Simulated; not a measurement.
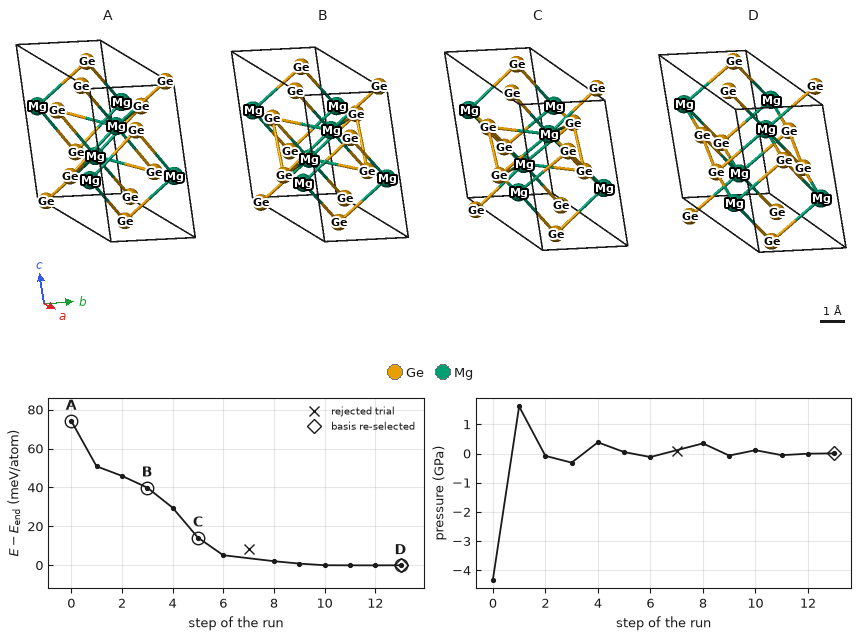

Frames of a relaxation of crystalline MgGe₂ (set up in C2/m), marked on the history of the run. A ball-and-stick model of the conventional cell (2 times the calculation's cell), seen slightly off an axis. Lengths and directions refer to the drawn axes.

The run lets cell and atoms move.

Level of theory: Kohn-Sham DFT of a periodic cell, LDA, built-in PAW.

Input
```yaml
crystal:
  lattice:
    - [5.521485, -1.849846, 0.0]
    - [5.521485, 1.849846, 0.0]
    - [-3.217625, 0.0, 6.007774]
  atoms:
    - { symbol: Ge, position: [0.529234, 0.529234, 0.293621] }
    - { symbol: Ge, position: [0.470766, 0.470766, 0.706379] }
    - { symbol: Ge, position: [0.88039, 0.88039, 0.98544] }
    - { symbol: Ge, position: [0.11961, 0.11961, 0.01456] }
    - { symbol: Mg, position: [0.815286, 0.815286, 0.349253] }
    - { symbol: Mg, position: [0.184714, 0.184714, 0.650747] }
hamiltonian:
  xc: lda
  pseudopotentials: { kind: paw }
kpoints:
  mp_grid: { grid: [8, 8, 5] }
scf:
  occupations: { method: fermi_dirac, width: 0.05 }
output:
  forces: true
  stress: true
  eigenvalues: true
relax:
  f_tol: 0.01
  max_steps: 40
  cell: { stress_tol: 0.05 }
```

Run as
```bash
dft run input.yaml --threads 2 --pin off --max-ram 5632MiB --backend cpu --events-out ev --progress --plain --runs-dir out
```

Describe the path.

The largest moves relative to the cell, 0.69 Å, are those of Ge atoms. Largest moves by element: Ge 0.69 Å, Mg 0.66 Å. The volume changes by −3.4 %, with a 11.043 → 11.528 Å (+4.4 %), b 3.700 → 3.813 Å (+3.1 %), c 6.815 → 6.557 Å (−3.8 %), β 118.2° → 124.6°. Near-neighbour distances that change, for instance: Ge–Ge 3.169 → 2.477 Å, Ge–Mg 3.161 → 3.679 Å, Ge–Ge 2.697 → 2.480 Å, Ge–Mg 2.999 → 2.824 Å. New near contacts form, among them: Ge–Ge (3.17 → 2.48 Å). Among the angles between lasting bonds that change: Ge–Mg–Ge 124.4° → 179.9°, Ge–Ge–Mg 126.9° → 168.3°, Ge–Mg–Ge 115.7° → 84.1°. The space group stays C2/m (No. 12). The energy falls by 74.2 meV per atom in 11 accepted moves (13 points after the start). Largest force component: 0.19 eV/Å at the start, 0.0033 eV/Å at the end. The pressure goes from −4.32 to 0.01 GPa. The line search rejected the trial step at point 7 of the run, counted from 0. At 1 point the geometry stayed and the basis and grid were re-selected for the new cell (energy shift of less than 0.05 meV per atom at most each time). Energy changes below include the shifts from bases selected anew. From step 0 to 3: Ge atoms move most (0.16 Å), volume −7.3 %, energy −34.3 meV per atom. From step 3 to 5: Ge atoms move most (0.29 Å), volume +2.9 %, energy −25.7 meV per atom. From step 5 to 13: Mg atoms move most (0.37 Å), volume +1.3 %, energy −14.2 meV per atom.

A run of the LDA cell relaxation behind this (6 atoms in its input) took 96 s (wall time) on 2 threads of Intel Xeon 6975P-C (Granite Rapids), with a peak memory of 0.7 GiB. The host was shared with other jobs. The program was a development build.
